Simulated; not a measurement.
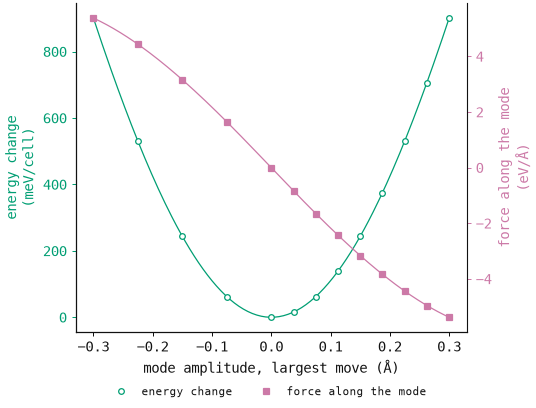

The plot gives the computed energy change and force along the mode against mode amplitude for InSb, space group F-43m (No. 216).

The given structure:
```
CELL_PARAMETERS angstrom
0.00000 3.31742 3.31742
3.31742 0.00000 3.31742
3.31742 3.31742 0.00000
ATOMIC_POSITIONS crystal
In 0.00000 0.00000 0.00000
Sb 0.75000 0.75000 0.75000
```

Displacement pattern for amplitude 1 (x, y, z for each atom, in the order of the cell):
| atom | x | y | z |
| --- | --- | --- | --- |
| In1 | 0.00 | 1.00 | 0.00 |
| Sb2 | 0.00 | −0.94 | 0.00 |

Calculation: a normal mode of the cell frozen into a crystal at growing amplitude, by plane-wave density functional theory with PAW datasets, free energies less that of the undisturbed cell; scalar-relativistic. Level: PBE, no spin polarisation.

```tsv
setting	value
wave cutoff	420 eV
k mesh	16×16×16
occupations	Gaussian
smearing width	0.15 eV
k shift	(0, 0, 0) (mesh steps)
start	relaxed
```

The points at mode amplitude −0.225, −0.075, 0.15 and 0.3 follow from computed ones by symmetry.

### Does the undistorted structure sit at the bottom of the curve?

Yes: the energy rises on both sides of the starting structure, which is therefore a minimum along this path.

### How does the force along the mode vary with mode amplitude?

It falls from 5.4 eV/Å at mode amplitude −0.3000 Å to −5.4 eV/Å at 0.3000 Å, and changes sign near 0.000 Å.

### What does the calculation give for the harmonic force constant k (E = k x²/2 near the start)?

22.3 eV/Å².

Cost: 9 of the runs behind this (PBE single point; inputs of 2 atoms) took 10 to 37 s of wall time each (median 36 s), on 2 threads of Arm Neoverse V2. Launch command: `dft run input.yaml --threads 2 --pin off --max-ram 5120MiB --backend cpu --events-out ev --progress --plain --runs-dir out`. The hosts were shared with other jobs. The program was a development build.
